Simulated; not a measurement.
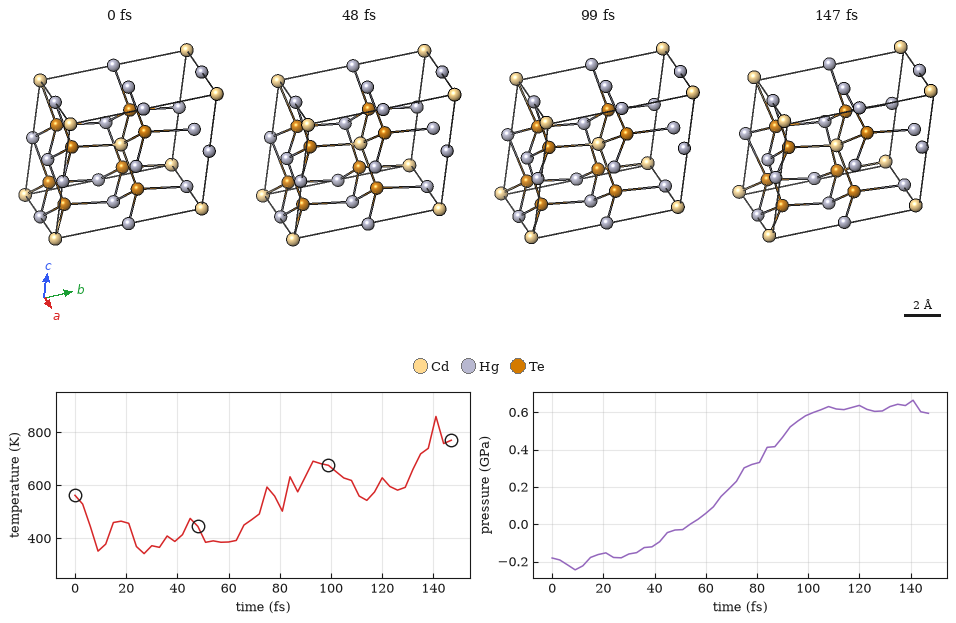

Molecular dynamics of a 16-atom cell of CdHg$_{3}$Te$_{4}$ (set up in P-43m), 147 fs long. Frames and the history of the run. Style: ball-and-stick. Shown: the reduced simulation cell, slightly off an axis. Bonds to atoms that aren't drawn are left out. Lengths and directions refer to the drawn axes.

Computed with an electronic-structure code, DFT PBEsol, scalar-relativistic, plane waves, PAW. Set-up: plane-wave cutoff 420 eV; k-point mesh 2 × 2 × 2; Fermi-Dirac smearing 0.0517 eV; volume 1.01 times that of the reference cell; Langevin thermostat (NVT); set temperature 600 K; time step 3 fs; friction 0.02 per fs.

**Describe the run.**

The mean temperature in the second half is 641 K (standard deviation 80 K). The potential energy still changes at the end, so equilibrium isn't shown. The potential energy in the second half lies on average 57.2 meV per atom above the first frame. The mean pressure there is 0.6 GPa. Root-mean-square distances from the starting positions over the second half, with the common drift of all atoms taken out: Te 0.18 Å, Hg 0.15 Å, Cd 0.15 Å. The run lasts only 147 fs, too short to tell vibration from diffusion.

Cost: the PBEsol dynamics run behind this (16 atoms in its input) took 10 min of wall time on 4 threads of Intel Xeon at 2.7 GHz, with a peak memory of 2.2 GiB. Command: `dft run input.yaml --threads 4 --pin off --max-ram 9216MiB --backend cpu --events-out ev --progress --plain --runs-dir out`. The host was shared with other jobs. The program was a development build.
